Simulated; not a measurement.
## TiAl: one change and its effect

System: TiAl (P-6m2, 2 atoms in the cell).
Method of run 1: DFT r2SCAN, scalar-relativistic, plane waves, PAW, no spin polarisation.

The structure derives from a Materials Project entry. Text and figures count atoms from 1; the logs count them from 0 in places.

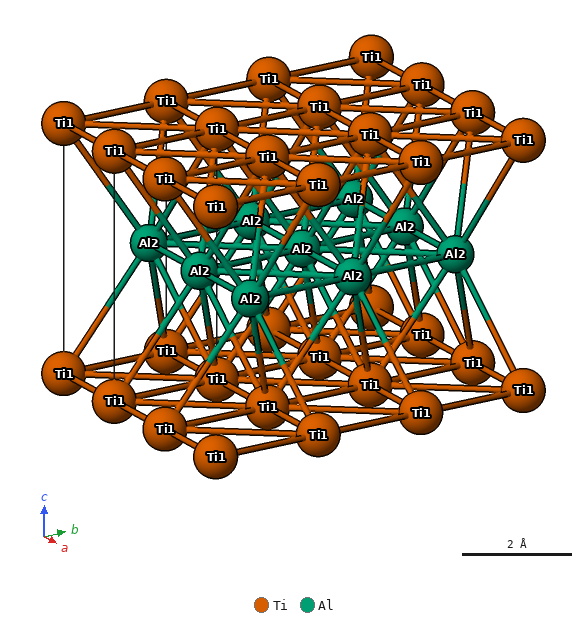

The structure as given in the input (ball-and-stick view of the cell of the calculation, repeated 3 × 3 × 1, seen slightly off an axis; atoms are numbered from 1 in the order of the input). Near neighbours in the crystal (not all of them lie inside the picture): Ti has 6 Al at 2.87 Å and 6 Ti at 2.87 Å; Al has 6 Al at 2.87 Å and 6 Ti at 2.87 Å.

**The input, run 1**
```yaml
crystal:
  lattice:
    - [2.8672622327, 0.0, 0.0]
    - [-1.4336311163, 2.4831219328, 0.0]
    - [0.0, 0.0, 4.678083]
  atoms:
    - { symbol: Ti, position: [0.0, 0.0, 0.0] }
    - { symbol: Al, position: [0.3333333333, 0.6666666667, 0.5] }
basis:
  ecutwfc: 500
kpoints:
  mp_grid: { grid: [21, 21, 12] }
hamiltonian:
  xc: r2scan
scf:
  occupations: { method: gaussian, width: 0.15 }
output:
  forces: true
  stress: true
  eigenvalues: true
```

Command:
```bash
dft run input.yaml --threads 1 --pin off --max-ram 1228MiB --backend cpu --events-out ev --progress --plain --runs-dir out
```

Hardware: 1 thread of an x86-64 CPU, shared host.

**Output, shortened to warnings, some set-up lines, iterations and results (run 1)**
```
Basis set: ecut = 500 eV, 833 PW (Γ), exchange–correlation on 96×96×144 points (64 copies of the dense FFT grid, shifted against one another)
Symmetry: 12 space group operations
k-points: 336 of 5292 (time reversal used)
Initial density: superposition of atomic densities (neutral atoms: chi_scale 0, normalization atom), corrected by the library's trained network
[...]
SCF iter   1: F=—  HF=-3045.329434 eV  |F-HF|=—  |Δ(HF+E_count)|=         —  Δρ=1.75e-2  dr2=1.45e-1  dr2_τ=1.40e-2  ethr=1.77e-3  ⟨swp⟩=5.0  Hψ=20400  notcnv=0
SCF iter   2: F=—  HF=-3045.337826 eV  |F-HF|=—  |Δ(HF+E_count)|=   8.39e-3  Δρ=3.77e-3  dr2=3.19e-3  dr2_τ=1.77e-3  ethr=9.70e-4  ⟨swp⟩=3.0  Hψ=10039  notcnv=0  defer=64
SCF iter   3: F=—  HF=-3045.338556 eV  |F-HF|=—  |Δ(HF+E_count)|=   7.30e-4  Δρ=1.90e-3  dr2=6.42e-4  dr2_τ=9.99e-5  ethr=2.12e-5  ⟨swp⟩=2.0  Hψ=5702  notcnv=0  defer=64
SCF iter   4: F=—  HF=-3045.339082 eV  |F-HF|=—  |Δ(HF+E_count)|=   5.26e-4  Δρ=2.53e-4  dr2=1.45e-5  dr2_τ=2.06e-6  ethr=4.28e-6  ⟨swp⟩=2.9  Hψ=6557  notcnv=0  defer=64
SCF iter   5: F=—  HF=-3045.339094 eV  |F-HF|=—  |Δ(HF+E_count)|=   1.21e-5  Δρ=1.09e-4  dr2=1.42e-5  dr2_τ=1.56e-7  ethr=9.69e-8  ⟨swp⟩=2.1  Hψ=5384  notcnv=0  defer=64
SCF iter   6: F=—  HF=-3045.339092 eV  |F-HF|=—  |Δ(HF+E_count)|=   2.48e-6  Δρ=2.13e-5  dr2=3.61e-7  dr2_τ=8.42e-9  ethr=9.49e-8  ⟨swp⟩=1.4  Hψ=4266  notcnv=0  defer=64
SCF iter   7: F=-3045.339092 eV  HF=-3045.339092 eV  |F-HF|=3.45e-9  |Δ(HF+E_count)|=   2.44e-8  Δρ=3.73e-6  dr2=7.14e-9  dr2_τ=2.94e-10  ethr=6.67e-10  ⟨swp⟩=5.6  Hψ=17216  …
SCF 1 converged in 7 iterations: F = -3045.339092 eV  dr2 = 7.14e-9
SCF converged after 7 iterations
Free energy (F): -3045.339092 eV
Harris-Foulkes:  -3045.339092 eV  (|F-HF|=3.45e-9)
Internal energy: -3045.313293 eV  (E = F + TS)
E sigma→0 (E₀):  -3045.326192 eV
Entropy (-TS):   -0.025799 eV (-12.899 meV/atom)
Fermi energy:    10.426377 eV
--- Per-component energies (eV) ---
  E_band       = -183.979187
  E_kinetic    = 295.606495
  E_local      = -1152.671141  (includes V_loc(G=0)·N_el)
  E_nonlocal   = 17.111021
  E_hartree    = 496.645710
  E_xc         = -129.765769
  E_vxc        = -164.080017  (∫ρ·V_xc dr)
  E_paw        = -1529.942642  (= ΣΔE_a)
  E_vpaw       = -183.562677  (= ΣTr[D̂ρ^β])
  E_aug_tail   = 0.000093  (compensation charges beyond the density's cutoff)
  E_vtau       = 10.323089  (kinetic-family band-sum trace: ∫τ·v_τ [+ j·A + Jᵃ·Aᵃ] dr)
  E_ewald      = -1041.983494
  E_core_change = -0.313565  (= ΣΔE_core)
  E_smearing   = -0.025799  (= −TS)
  E_closure    = -0.000000  (closes the sum)
  Σ components = -3045.339092   (vs F -3045.339092, Δ=0.00e0)
--- Forces (eV/Å), atoms counted from 1 ---
  atom   1  Ti    -0.00000000     0.00000000     0.00000000
  atom   2  Al     0.00000000     0.00000000    -0.00000000
  max |Σ_I F_I| component: 6.25e-17 eV/Å
--- Stress (GPa, compression-positive) ---
       -0.471409      -0.000000       0.000000
       -0.000000      -0.471409       0.000000
        0.000000       0.000000      -2.254918
  P = ⅓ Tr σ = -1.0659 GPa (-10.659 kbar)
```

For run 2 the input was changed thus:
```diff
-  mp_grid: { grid: [21, 21, 12] }
+  mp_grid: { grid: [21, 21, 10] }
```

What does this change do to the results?

The free energy of run 2 is 0.08 meV per atom lower, which measures how much it depends on this numerical setting. The number of SCF iterations is the same. The irreducible k-points go from 336 to 288.

**Output, shortened to warnings, some set-up lines, iterations and results (run 2)**
```
Basis set: ecut = 500 eV, 833 PW (Γ), exchange–correlation on 96×96×144 points (64 copies of the dense FFT grid, shifted against one another)
Symmetry: 12 space group operations
k-points: 288 of 4410 (time reversal used)
Initial density: superposition of atomic densities (neutral atoms: chi_scale 0, normalization atom), corrected by the library's trained network
[...]
SCF iter   1: F=—  HF=-3045.329433 eV  |F-HF|=—  |Δ(HF+E_count)|=         —  Δρ=1.74e-2  dr2=1.45e-1  dr2_τ=1.40e-2  ethr=1.77e-3  ⟨swp⟩=5.0  Hψ=17507  notcnv=0
SCF iter   2: F=—  HF=-3045.337986 eV  |F-HF|=—  |Δ(HF+E_count)|=   8.55e-3  Δρ=3.76e-3  dr2=3.16e-3  dr2_τ=1.76e-3  ethr=9.64e-4  ⟨swp⟩=3.0  Hψ=8607  notcnv=0  defer=55
SCF iter   3: F=—  HF=-3045.338718 eV  |F-HF|=—  |Δ(HF+E_count)|=   7.32e-4  Δρ=1.89e-3  dr2=6.41e-4  dr2_τ=9.95e-5  ethr=2.11e-5  ⟨swp⟩=2.0  Hψ=4871  notcnv=0  defer=55
SCF iter   4: F=—  HF=-3045.339242 eV  |F-HF|=—  |Δ(HF+E_count)|=   5.24e-4  Δρ=2.47e-4  dr2=1.22e-5  dr2_τ=1.96e-6  ethr=4.28e-6  ⟨swp⟩=2.9  Hψ=5630  notcnv=0  defer=55
SCF iter   5: F=—  HF=-3045.339253 eV  |F-HF|=—  |Δ(HF+E_count)|=   1.10e-5  Δρ=9.75e-5  dr2=1.14e-5  dr2_τ=1.25e-7  ethr=8.11e-8  ⟨swp⟩=2.2  Hψ=4783  notcnv=0  defer=55
SCF iter   6: F=—  HF=-3045.339251 eV  |F-HF|=—  |Δ(HF+E_count)|=   2.03e-6  Δρ=1.57e-5  dr2=1.11e-7  dr2_τ=8.87e-9  ethr=7.59e-8  ⟨swp⟩=1.6  Hψ=3856  notcnv=0  defer=55
SCF iter   7: F=-3045.339251 eV  HF=-3045.339251 eV  |F-HF|=2.56e-10  |Δ(HF+E_count)|=   1.10e-8  Δρ=3.21e-6  dr2=2.78e-9  dr2_τ=2.48e-10  ethr=6.67e-10  ⟨swp⟩=5.6  Hψ=14504  …
SCF 1 converged in 7 iterations: F = -3045.339251 eV  dr2 = 2.78e-9
SCF converged after 7 iterations
Free energy (F): -3045.339251 eV
Harris-Foulkes:  -3045.339251 eV  (|F-HF|=2.56e-10)
Internal energy: -3045.313645 eV  (E = F + TS)
E sigma→0 (E₀):  -3045.326448 eV
Entropy (-TS):   -0.025606 eV (-12.803 meV/atom)
Fermi energy:    10.427747 eV
--- Per-component energies (eV) ---
  E_band       = -183.966732
  E_kinetic    = 295.610643
  E_local      = -1152.694112  (includes V_loc(G=0)·N_el)
  E_nonlocal   = 17.115682
  E_hartree    = 496.662146
  E_xc         = -129.765589
  E_vxc        = -164.080655  (∫ρ·V_xc dr)
  E_paw        = -1529.945449  (= ΣΔE_a)
  E_vpaw       = -183.567822  (= ΣTr[D̂ρ^β])
  E_aug_tail   = 0.000093  (compensation charges beyond the density's cutoff)
  E_vtau       = 10.323685  (kinetic-family band-sum trace: ∫τ·v_τ [+ j·A + Jᵃ·Aᵃ] dr)
  E_ewald      = -1041.983494
  E_core_change = -0.313565  (= ΣΔE_core)
  E_smearing   = -0.025606  (= −TS)
  E_closure    = 0.000000  (closes the sum)
  Σ components = -3045.339251   (vs F -3045.339251, Δ=0.00e0)
--- Forces (eV/Å), atoms counted from 1 ---
  atom   1  Ti    -0.00000000     0.00000000     0.00000000
  atom   2  Al     0.00000000     0.00000000    -0.00000000
  max |Σ_I F_I| component: 6.88e-17 eV/Å
--- Stress (GPa, compression-positive) ---
       -0.490958      -0.000000       0.000000
       -0.000000      -0.490958       0.000000
        0.000000       0.000000      -2.259184
  P = ⅓ Tr σ = -1.0804 GPa (-10.804 kbar)
```

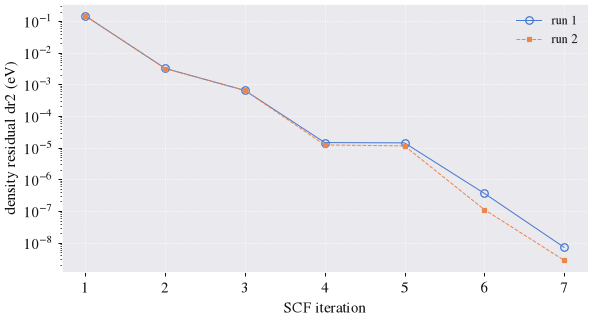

Convergence of the two runs: density residual dr2 against the SCF iteration. Run 1 takes 7 iterations in all, and run 2 takes 7.

**The two runs side by side**

| quantity | run 1 | run 2 |
| --- | --- | --- |
| outcome | converged | converged |
| free energy per atom (eV) | −1522.6695 | −1522.6696 |
| energy per atom, smearing taken to zero (eV) | −1522.6631 | −1522.6632 |
| gap on the mesh (eV) | 0.00 | 0.00 |
| pressure (GPa) | −1.07 | −1.08 |
| largest force (eV/Å) | 0.000 | 0.000 |
| SCF iterations | 7 | 7 |
| irreducible k-points | 336 | 288 |
| plane waves at Γ | 833 | 833 |
| wall time (shared host) | 17 s | 15 s |
